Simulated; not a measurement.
# Ag (Silver) (Fm-3m): reference runs

Reference runs on Ag (Silver): the cell as given and a disturbed copy, then over a range of volumes.

Program: an electronic-structure code. These are calculated values, not measurements. Logs are shortened: lines on timing, memory, paths and dates and some standing lists are left out, and cuts for length are marked.

## Step 1: The structure

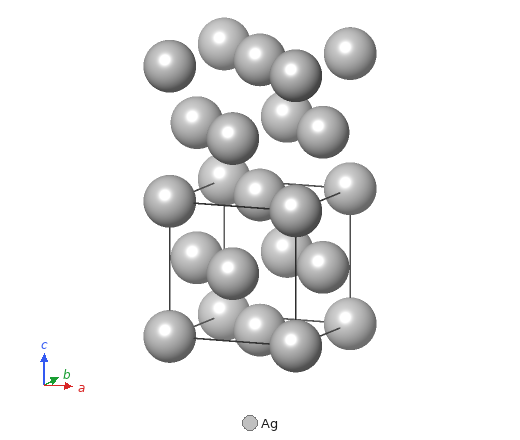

The structure, seen slightly off an axis (silver light grey).

## Step 2: Single point, PBEsol

The input, input.yaml:

```yaml
crystal:
  lattice:
    - [0.0, 2.04275, 2.04275]
    - [2.04275, 0.0, 2.04275]
    - [2.04275, 2.04275, 0.0]
  atoms:
    - { symbol: Ag, position: [0.0, 0.0, 0.0] }
hamiltonian:
  xc: pbesol
  pseudopotentials: { kind: paw }
kpoints:
  mp_grid: { grid: [11, 11, 11] }
scf:
  occupations: { method: fermi_dirac, width: 0.05 }
output:
  forces: true
  stress: true
  eigenvalues: true
```

Potentials or basis: built-in PAW.

Command:

```sh
dft run input.yaml --threads 2 --pin off --max-ram 5632MiB --backend cpu --events-out ev --progress --plain --runs-dir out
```

Log:

```text
Warning: RAYON_NUM_THREADS=2 ignored (pool sized by the plan → 2); use --threads N
Engine: dft, aarch64-unknown-linux-gnu
Pseudopotentials: kind: paw
Pseudopotential: Ag, paw, valence charge 19, recommended cutoff 420 eV (normal), Ag.paw
Functional definition: PBEsol
  exchange = pbesol_x
  correlation = pbesol_c
Crystal: 1 atoms, lattice volume = 17.048 Å³
Basis set: ecut = 420 eV, 331 PW (Γ), exchange–correlation on 40×40×40 points (8 copies of the dense FFT grid, shifted against one another)
Bands: 14, of which v1, the nominal top of the filled ones, is band 10 counted from 1 (9 counted from 0)
Symmetry: 48 space group operations
Space group: Fm-3m (ITA 225), of the structure as read, at distance tolerance 2.6e-5 Å
k-points: 56 of 1331
Non-local potential: Ag, projectors of the file, l = 0: 3, l = 1: 2, l = 2: 2, l = 3: 1
PAW form: soft (Blöchl's): semilocal exchange-correlation on the pseudo side does not see the compensation charge
PAW frozen core: Ag, regenerated for the run's functional, and the local potential with it (the file was generated under x = pbe(κ = 0.804, μ = 0.2195149727645171), c = pbe(β = 0.06672455060314922))
PAW one-centre angular grid: Ag, 590 points (default); XC on 64 Gauss nodes
Initial density: superposition of atomic densities (neutral atoms: chi_scale 0, normalization atom), corrected by the library's trained network
Initial wavefunctions: pseudopotential atomic-orbital guess
Functional: x = pbesol(κ = 0.804, μ = 0.12345679012345678), c = pbesol(β = 0.046)
SCF iter   1: F=—  HF=-7522.253938 eV  |F-HF|=—  |Δ(HF+E_count)|=         —  Δρ=1.06e-2  dr2=1.82e-2  ethr=1.77e-3  ⟨swp⟩=4.6  Hψ=3959  notcnv=0
preconditioner: auto → none  [metal: Δε(μ)=0.105 eV  Ē_g=16.104 eV  σ=0.050 eV  W_gap=0.48  n_scr=8 (ndim 8)  ℏωp=29.8 eV  f_vac=0.000  D(μ)=0.30/eV (n_scr^D=0)  sad-step TF]
SCF iter   2: F=—  HF=-7522.249036 eV  |F-HF|=—  |Δ(HF+E_count)|=   4.90e-3  Δρ=2.87e-3  dr2=1.38e-3  ethr=9.57e-5  ⟨swp⟩=2.5  Hψ=1558  notcnv=0  defer=13
SCF iter   3: F=—  HF=-7522.248635 eV  |F-HF|=—  |Δ(HF+E_count)|=   4.00e-4  Δρ=9.11e-4  dr2=4.56e-5  ethr=7.24e-6  ⟨swp⟩=2.4  Hψ=1053  notcnv=0  defer=13
SCF iter   4: F=—  HF=-7522.248632 eV  |F-HF|=—  |Δ(HF+E_count)|=   2.80e-6  Δρ=1.31e-4  dr2=1.27e-6  ethr=2.40e-7  ⟨swp⟩=2.8  Hψ=1304  notcnv=0  defer=13
iter 5 did not close the SCF: its close was put off for the readings that it lacked (scf_convergence_deferred on its scf_iter line)
SCF iter   5: F=-7522.248633 eV  HF=-7522.248633 eV  |F-HF|=2.08e-9  |Δ(HF+E_count)|=   2.60e-7  Δρ=8.47e-6  dr2=5.34e-9  ethr=6.70e-9  ⟨swp⟩=2.0  Hψ=1240  notcnv=0  defer=13
SCF iter   6: F=-7522.248633 eV  HF=-7522.248633 eV  |F-HF|=1.21e-10  |Δ(HF+E_count)|=  3.72e-10  Δρ=1.23e-6  dr2=1.57e-10  ethr=2.81e-11  ⟨swp⟩=1.7  Hψ=2479  notcnv=0
SCF 1 converged in 6 iterations: F = -7522.248633 eV  dr2 = 1.57e-10
SCF converged after 6 iterations
Free energy (F): -7522.248633 eV
Harris-Foulkes:  -7522.248633 eV  (|F-HF|=1.21e-10)
Internal energy: -7522.246039 eV  (E = F + TS)
E sigma→0 (E₀):  -7522.247336 eV
Entropy (-TS):   -0.002593 eV (-2.593 meV/atom)
Fermi energy:    17.377596 eV
--- Per-component energies (eV) ---
  E_band       = -236.785516
  E_kinetic    = 527.046007
  E_local      = -2193.402267  (includes V_loc(G=0)·N_el)
  E_nonlocal   = 82.480229
  E_hartree    = 996.194821
  E_xc         = -183.623679
  E_vxc        = -234.288947  (∫ρ·V_xc dr)
  E_paw        = -3834.441258  (= ΣΔE_a)
  E_vpaw       = -411.011249  (= ΣTr[D̂ρ^β])
  E_aug_tail   = 0.000307  (compensation charges beyond the density's cutoff)
  E_ewald      = -2916.822938
  E_core_change = 0.322739  (= ΣΔE_core)
  E_smearing   = -0.002593  (= −TS)
  E_closure    = -0.000000  (closes the sum)
  Σ components = -7522.248633   (vs F -7522.248633, Δ=0.00e0)
--- Forces (eV/Å), atoms counted from 1 ---
  atom   1  Ag    -0.00000000     0.00000000    -0.00000000
  max |Σ_I F_I| component: 8.83e-32 eV/Å
--- Stress (GPa, compression-positive) ---
       -2.897080       0.000000      -0.000000
       -0.000000      -2.897080      -0.000000
       -0.000000       0.000000      -2.897080
  P = ⅓ Tr σ = -2.8971 GPa (-28.971 kbar)
--- Band table (eV; the first three rows and the last of 56) ---
  k-point 0: bands = ["-74.6904", "-38.1025", "-38.1025", "-38.1025", "9.3252", "12.4132", "12.4132", "12.4132", "13.4647", "13.4647", "33.0047", "36.5878", "36.5878", "36.5878"]
  k-point 1: bands = ["-74.6890", "-38.1157", "-38.1045", "-38.1045", "9.5813", "12.3567", "12.4824", "12.4824", "13.4401", "13.4401", "32.9835", "34.8443", "36.7002", "36.7002"]
  k-point 2: bands = ["-74.6854", "-38.1510", "-38.1098", "-38.1098", "10.2531", "12.3131", "12.6066", "12.6066", "13.4490", "13.4490", "30.8414", "33.8802", "36.8649", "36.8649"]
  k-point 55: bands = ["-74.6676", "-38.2180", "-38.2091", "-38.1633", "11.5147", "11.9264", "12.3509", "13.4826", "14.4149", "22.4843", "22.6698", "24.4497", "26.3493", "38.1537"]
```

It took 0.57 s on 2 threads of Arm Neoverse V1, shared host; peak memory 0.26 GiB.

Results:

```yaml
Free_energy: -7522.2486 eV
Pressure: -2.9 GPa
Band_gap_on_the_k_mesh: none (metal or under the smearing width)
```

Levels at points of the mesh, in eV from the Fermi level:
| k point | band 8 | band 9 | band 10 | band 11 | band 12 | band 13 |
| --- | --- | --- | --- | --- | --- | --- |
| (0.00, 0.00, 0.00) | -4.96 | -3.91 | -3.91 | 15.63 | 19.21 | 19.21 |

## Step 3: Single point, PBEsol (cell strained at random at fixed volume)

The input, input.yaml:

```yaml
crystal:
  lattice:
    - [-0.006223, 2.038628, 2.0672]
    - [2.014973, 0.046946, 2.01403]
    - [2.085595, 2.05608, -0.023676]
  atoms:
    - { symbol: Ag, position: [0.002206, 0.028552, -0.010434] }
hamiltonian:
  xc: pbesol
  pseudopotentials: { kind: paw }
kpoints:
  mp_grid: { grid: [11, 11, 11] }
scf:
  occupations: { method: fermi_dirac, width: 0.05 }
output:
  forces: true
  stress: true
  eigenvalues: true
```

Potentials or basis: built-in PAW.

Command:

```sh
dft run input.yaml --threads 2 --pin off --max-ram 5632MiB --backend cpu --events-out ev --progress --plain --runs-dir out
```

Run time: 4.6 s. Hardware: 2 threads of Arm Neoverse V1, shared host; peak memory 0.41 GiB.

The run converged. Its results:

```yaml
Free_energy: -7522.2425 eV
Pressure: -2.5 GPa
Band_gap_on_the_k_mesh: none (metal or under the smearing width)
```

Stress tensor (GPa, compression positive):
```
-2.30 -1.71  1.39
-1.71 -2.55 -0.80
 1.39 -0.80 -2.60
```

Levels at points of the mesh, in eV from the Fermi level:
```
           k point  band 5  band 6  band 7  band 8  band 9  band 10  band 11  band 12  band 13  band 14
(0.00, 0.00, 0.00)   -7.99   -5.07   -4.95   -4.71   -3.88    -3.78    15.62    18.56    19.10    20.29
```

## Step 4: Single point, PBEsol, 16.03 Å³/atom (volume scaled by 0.94)

The input, input.yaml:

```yaml
crystal:
  lattice:
    - [0.0, 2.0010495236, 2.0010495236]
    - [2.0010495236, 0.0, 2.0010495236]
    - [2.0010495236, 2.0010495236, 0.0]
  atoms:
    - { symbol: Ag, position: [0.0, 0.0, 0.0] }
hamiltonian:
  xc: pbesol
  pseudopotentials: { kind: paw }
kpoints:
  mp_grid: { grid: [11, 11, 11] }
scf:
  occupations: { method: fermi_dirac, width: 0.05 }
output:
  forces: true
  stress: true
  eigenvalues: true
```

Command:

```sh
dft run input.yaml --threads 2 --pin off --max-ram 5632MiB --backend cpu --events-out ev --progress --plain --runs-dir out
```

It took 0.59 s on 2 threads of Arm Neoverse V1, shared host; peak memory 0.26 GiB.

It converged, with:

```yaml
Free_energy: -7522.2443 eV
Pressure: 4.8 GPa
Band_gap_on_the_k_mesh: none (metal or under the smearing width)
```

## Step 5: Single point, PBEsol, 16.37 Å³/atom (volume scaled by 0.96)

The input, input.yaml:

```yaml
crystal:
  lattice:
    - [0.0, 2.0151418859, 2.0151418859]
    - [2.0151418859, 0.0, 2.0151418859]
    - [2.0151418859, 2.0151418859, 0.0]
  atoms:
    - { symbol: Ag, position: [0.0, 0.0, 0.0] }
hamiltonian:
  xc: pbesol
  pseudopotentials: { kind: paw }
kpoints:
  mp_grid: { grid: [11, 11, 11] }
scf:
  occupations: { method: fermi_dirac, width: 0.05 }
output:
  forces: true
  stress: true
  eigenvalues: true
  write_density: true
  write_potential: true
  elf: true
  volumetric_format: npy
```

Command:

```sh
dft run input.yaml --threads 2 --pin off --max-ram 5632MiB --backend cpu --events-out ev --progress --plain --runs-dir out
```

It took 0.73 s on 2 threads of Arm Neoverse V1, shared host; peak memory 0.26 GiB.

Results (log left out):

```yaml
Free_energy: -7522.2513 eV
Pressure: 1.9 GPa
Band_gap_on_the_k_mesh: none (metal or under the smearing width)
```

## Step 6: Single point, PBEsol, 16.71 Å³/atom (volume scaled by 0.98)

The input, input.yaml:

```yaml
crystal:
  lattice:
    - [0.0, 2.0290398554, 2.0290398554]
    - [2.0290398554, 0.0, 2.0290398554]
    - [2.0290398554, 2.0290398554, 0.0]
  atoms:
    - { symbol: Ag, position: [0.0, 0.0, 0.0] }
hamiltonian:
  xc: pbesol
  pseudopotentials: { kind: paw }
kpoints:
  mp_grid: { grid: [11, 11, 11] }
scf:
  occupations: { method: fermi_dirac, width: 0.05 }
output:
  forces: true
  stress: true
  eigenvalues: true
```

Potentials or basis: built-in PAW.

Command:

```sh
dft run input.yaml --threads 2 --pin off --max-ram 5632MiB --backend cpu --events-out ev --progress --plain --runs-dir out
```

Log:

```text
Warning: RAYON_NUM_THREADS=2 ignored (pool sized by the plan → 2); use --threads N
Engine: dft, aarch64-unknown-linux-gnu
Pseudopotentials: kind: paw
Pseudopotential: Ag, paw, valence charge 19, recommended cutoff 420 eV (normal), Ag.paw
Functional definition: PBEsol
  exchange = pbesol_x
  correlation = pbesol_c
Crystal: 1 atoms, lattice volume = 16.707 Å³
Basis set: ecut = 420 eV, 331 PW (Γ), exchange–correlation on 40×40×40 points (8 copies of the dense FFT grid, shifted against one another)
Bands: 14, of which v1, the nominal top of the filled ones, is band 10 counted from 1 (9 counted from 0)
Symmetry: 48 space group operations
Space group: Fm-3m (ITA 225), of the structure as read, at distance tolerance 2.6e-5 Å
k-points: 56 of 1331
Non-local potential: Ag, projectors of the file, l = 0: 3, l = 1: 2, l = 2: 2, l = 3: 1
PAW form: soft (Blöchl's): semilocal exchange-correlation on the pseudo side does not see the compensation charge
[... 27 lines left out ...]
  E_hartree    = 984.207300
  E_xc         = -183.814794
  E_vxc        = -234.546842  (∫ρ·V_xc dr)
  E_paw        = -3834.383978  (= ΣΔE_a)
  E_vpaw       = -410.912365  (= ΣTr[D̂ρ^β])
  E_aug_tail   = 0.000299  (compensation charges beyond the density's cutoff)
  E_ewald      = -2936.531799
  E_core_change = 0.322739  (= ΣΔE_core)
  E_smearing   = -0.002281  (= −TS)
  E_closure    = 0.000000  (closes the sum)
  Σ components = -7522.252506   (vs F -7522.252506, Δ=0.00e0)
--- Forces (eV/Å), atoms counted from 1 ---
  atom   1  Ag    -0.00000000     0.00000000     0.00000000
  max |Σ_I F_I| component: 6.98e-32 eV/Å
--- Stress (GPa, compression-positive) ---
       -0.686114       0.000000      -0.000000
        0.000000      -0.686114      -0.000000
        0.000000       0.000000      -0.686114
  P = ⅓ Tr σ = -0.6861 GPa (-6.861 kbar)
--- Band table (eV; the first three rows and the last of 56) ---
  k-point 0: bands = ["-74.2797", "-37.6848", "-37.6848", "-37.6848", "9.6387", "12.8024", "12.8024", "12.8024", "13.8921", "13.8921", "33.5052", "37.2034", "37.2034", "37.2034"]
  k-point 1: bands = ["-74.2782", "-37.6991", "-37.6870", "-37.6870", "9.8991", "12.7433", "12.8738", "12.8738", "13.8663", "13.8663", "33.5113", "35.4523", "37.3346", "37.3346"]
  k-point 2: bands = ["-74.2741", "-37.7374", "-37.6927", "-37.6927", "10.5814", "12.6953", "13.0022", "13.0022", "13.8748", "13.8748", "31.4636", "34.4135", "37.5509", "37.5509"]
  k-point 55: bands = ["-74.2545", "-37.8098", "-37.8001", "-37.7506", "11.8665", "12.2944", "12.7329", "13.9074", "14.8763", "23.0335", "23.2092", "25.0485", "26.9402", "38.8200"]
```

Wall time 0.63 s (2 threads of Arm Neoverse V1, shared host); peak memory 0.26 GiB.

Results:

```
Free energy            : -7522.2525 eV
Pressure               : -0.7 GPa
Band gap on the k mesh : none (metal or under the smearing width)
```

## Step 7: Single point, PBEsol, 17.05 Å³/atom

Edit input.yaml of step 6 so:

```diff
@@ -2,5 +2,5 @@
   lattice:
-    - [0.0, 2.0290398554, 2.0290398554]
-    - [2.0290398554, 0.0, 2.0290398554]
-    - [2.0290398554, 2.0290398554, 0.0]
+    - [0.0, 2.04275, 2.04275]
+    - [2.04275, 0.0, 2.04275]
+    - [2.04275, 2.04275, 0.0]
   atoms:
```

Command:

```sh
dft run input.yaml --threads 2 --pin off --max-ram 5632MiB --backend cpu --events-out ev --progress --plain --runs-dir out
```

Wall time 0.63 s (2 threads of Arm Neoverse V1, shared host); peak memory 0.26 GiB.

Results (log left out):

| Item | Value |
| --- | --- |
| Free energy | -7522.2486 eV |
| Pressure | -2.9 GPa |
| Band gap on the k mesh | none (metal or under the smearing width) |

## Step 8: Single point, PBEsol, 17.39 Å³/atom (volume scaled by 1.02)

Edit input.yaml of step 7 so:

```diff
@@ -2,5 +2,5 @@
   lattice:
-    - [0.0, 2.04275, 2.04275]
-    - [2.04275, 0.0, 2.04275]
-    - [2.04275, 2.04275, 0.0]
+    - [0.0, 2.05627854, 2.05627854]
+    - [2.05627854, 0.0, 2.05627854]
+    - [2.05627854, 2.05627854, 0.0]
   atoms:
@@ -18 +18,5 @@
   eigenvalues: true
+  write_density: true
+  write_potential: true
+  elf: true
+  volumetric_format: npy
```

Command:

```sh
dft run input.yaml --threads 2 --pin off --max-ram 5632MiB --backend cpu --events-out ev --progress --plain --runs-dir out
```

Wall time 0.76 s (2 threads of Arm Neoverse V1, shared host); peak memory 0.26 GiB.

It converged, with:

```yaml
Free_energy: -7522.2404 eV
Pressure: -4.8 GPa
Band_gap_on_the_k_mesh: none (metal or under the smearing width)
```

## Step 9: Single point, PBEsol, 17.73 Å³/atom (volume scaled by 1.04)

The input, input.yaml:

```yaml
crystal:
  lattice:
    - [0.0, 2.0696313722, 2.0696313722]
    - [2.0696313722, 0.0, 2.0696313722]
    - [2.0696313722, 2.0696313722, 0.0]
  atoms:
    - { symbol: Ag, position: [0.0, 0.0, 0.0] }
hamiltonian:
  xc: pbesol
  pseudopotentials: { kind: paw }
kpoints:
  mp_grid: { grid: [11, 11, 11] }
scf:
  occupations: { method: fermi_dirac, width: 0.05 }
output:
  forces: true
  stress: true
  eigenvalues: true
```

Potentials or basis: built-in PAW.

Command:

```sh
dft run input.yaml --threads 2 --pin off --max-ram 5632MiB --backend cpu --events-out ev --progress --plain --runs-dir out
```

It took 0.65 s on 2 threads of Arm Neoverse V1, shared host; peak memory 0.26 GiB.

The run converged. Its results:

| Property | Result |
| --- | --- |
| Free energy | -7522.2284 eV |
| Pressure | -6.5 GPa |
| Band gap on the k mesh | none (metal or under the smearing width) |

## Step 10: Single point, PBEsol, 18.07 Å³/atom (volume scaled by 1.06)

Edit input.yaml of step 9 so:

```diff
@@ -2,5 +2,5 @@
   lattice:
-    - [0.0, 2.0696313722, 2.0696313722]
-    - [2.0696313722, 0.0, 2.0696313722]
-    - [2.0696313722, 2.0696313722, 0.0]
+    - [0.0, 2.082814093, 2.082814093]
+    - [2.082814093, 0.0, 2.082814093]
+    - [2.082814093, 2.082814093, 0.0]
   atoms:
```

Command:

```sh
dft run input.yaml --threads 2 --pin off --max-ram 5632MiB --backend cpu --events-out ev --progress --plain --runs-dir out
```

It took 0.71 s on 2 threads of Arm Neoverse V1, shared host; peak memory 0.26 GiB.

Results (log left out):

* Free energy: -7522.2131 eV
* Pressure: -7.9 GPa
* Band gap on the k mesh: none (metal or under the smearing width)

## Step 11: Equation of state, PBEsol

Potentials or basis: built-in PAW.

No new run: the results of the series are fitted here.

Results:

* Equilibrium volume: 16.61 Å³/atom
* Bulk modulus: 120 GPa
* Pressure derivative of the bulk modulus: 6.0

Energy against volume, from the lowest point:
| volume (Å³/atom) | energy (meV/atom) |
| --- | --- |
| 16.025 | 8.21 |
| 16.366 | 1.19 |
| 16.707 | 0.00 |
| 17.048 | 3.87 |
| 17.389 | 12.12 |
| 17.730 | 24.14 |
| 18.071 | 39.41 |

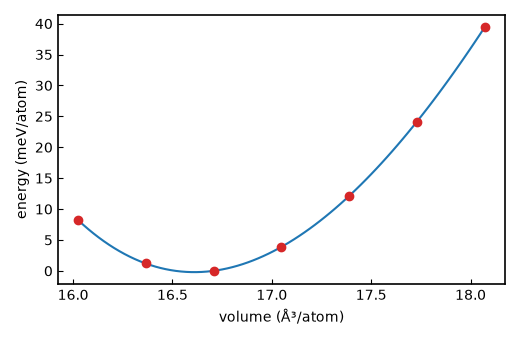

E(V) and its fit.

Zero-point motion and thermal expansion aren't in these numbers.

## Step 12: The runs side by side

| task | cell | gap on the mesh (eV) | pressure (GPa) |
| --- | --- | --- | --- |
| single point | as given | none | -2.9 |
| single point | cell strained at random at fixed volume | none | -2.5 |
| equation of state | as given | - | - |

Alike in all rows: level PBEsol; potentials or basis built-in PAW; no spin polarisation; k mesh 11 × 11 × 11; cutoff (eV) 420; smearing fermi-dirac 0.05 eV.

Total energies depend on the potentials used, so only differences within one code and one set of settings carry meaning.
